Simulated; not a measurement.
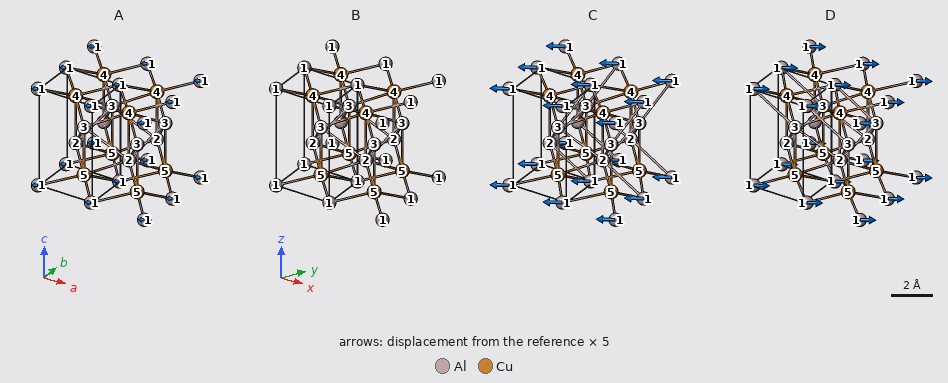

Energy scan for crystalline Al$_{3}$Cu$_{2}$ (P-3m1), in which Al1 (one in each cell of 5 atoms) is moved along Cartesian [1 1 0], all else fixed. A ball-and-stick model of the cell of the calculation, repeated 2 × 2 × 1 with one cell outlined, seen slightly off an axis. Blue arrows: displacements from the reference.

The calculation used DFT PBEsol, scalar-relativistic, plane waves, PAW. Settings: plane-wave cutoff 420 eV; k-point mesh 12 × 12 × 10; occupations gaussian; smearing width 0.15 eV; no spin polarisation. Energies (free energies at the smearing named) are counted from the relaxed crystal.

Question: Rank the frames from lowest to highest energy.

Answer: Lowest first: B (the displacement 0.00 Å, 0.0 meV/cell), A (the displacement −0.0667 Å, 19.9 meV/cell), D (the displacement 0.1667 Å, 125.7 meV/cell), C (the displacement −0.20 Å, 182.1 meV/cell). Over the whole scan: the lowest computed point lies at the displacement 0.00 Å (0.0 meV/cell). At the ends of the scan the energy is 182.1 meV/cell (−0.20 Å) and 182.1 meV/cell (0.20 Å). A fit over the points gives a curvature at zero of about 8.9 eV/Å². The well is symmetric. At the highest point the shortest interatomic distance is 2.31 Å, against 2.44 Å in the reference. The distortion takes the space group from P-3m1 to P1.

Cost: 7 of the runs behind this (PBEsol single point; inputs of 5 atoms) took 7.8 to 54 s of wall time each (median 50 s), on one thread of AMD EPYC 9R45 (Zen 5). Launch command: `dft run input.yaml --threads 1 --pin off --max-ram 2560MiB --backend cpu --events-out ev --progress --plain --runs-dir out`. The hosts were shared, so the times are rough. The program was a development build.
